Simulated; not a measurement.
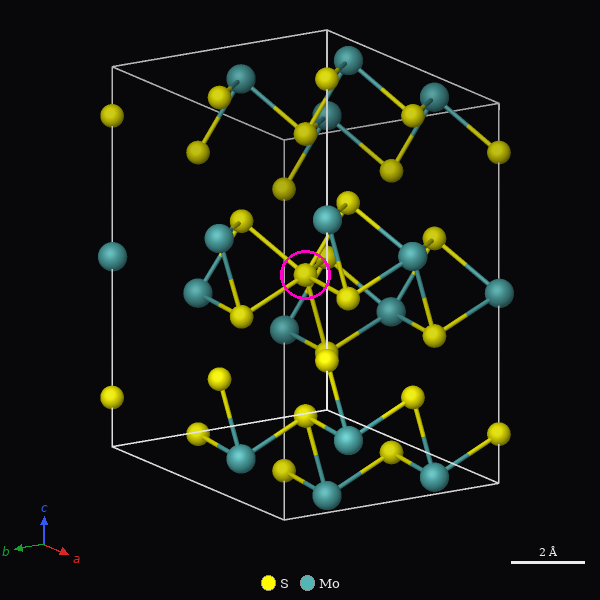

The image is a ball-and-stick drawing of a crystal, viewed from a general direction. Atoms at the boundary of the supercell (the box) are drawn once for each face, edge or corner they touch. The host is MoS2, in a cell of 24 sites, and the cell carries a charge of +1. A ring marks the defect's site.

How does this supercell depart from the perfect host?

Sulfur on a molybdenum site (an antisite). It is bonded to six S in a trigonal prismatic arrangement at about 2.4 Å. Some metal-metal contacts may not be counted.

Setup: DFT PBE+D3(BJ), scalar-relativistic, plane waves, PAW; E_cut = 420 eV, Brillouin-zone sampling on a 3×3×2 mesh, Gaussian smearing of 0.01 eV, collinear spins.

Does the calculation give a net moment?

Yes, a net moment of 0.2 μB per cell in this solution, though bands are partly filled on the k-mesh, so it needn't be a moment of the defect.

The atoms were relaxed in the host's cell with DFT PBE+D3(BJ), scalar-relativistic, plane waves, PAW.

The PBE+D3(BJ) relaxation behind this (24 atoms in its input) took 46 s on 4 threads of AMD EPYC 7R43 (Zen 3), with a peak memory of 1.4 GiB. The machine was shared with other jobs. The program was a development build.
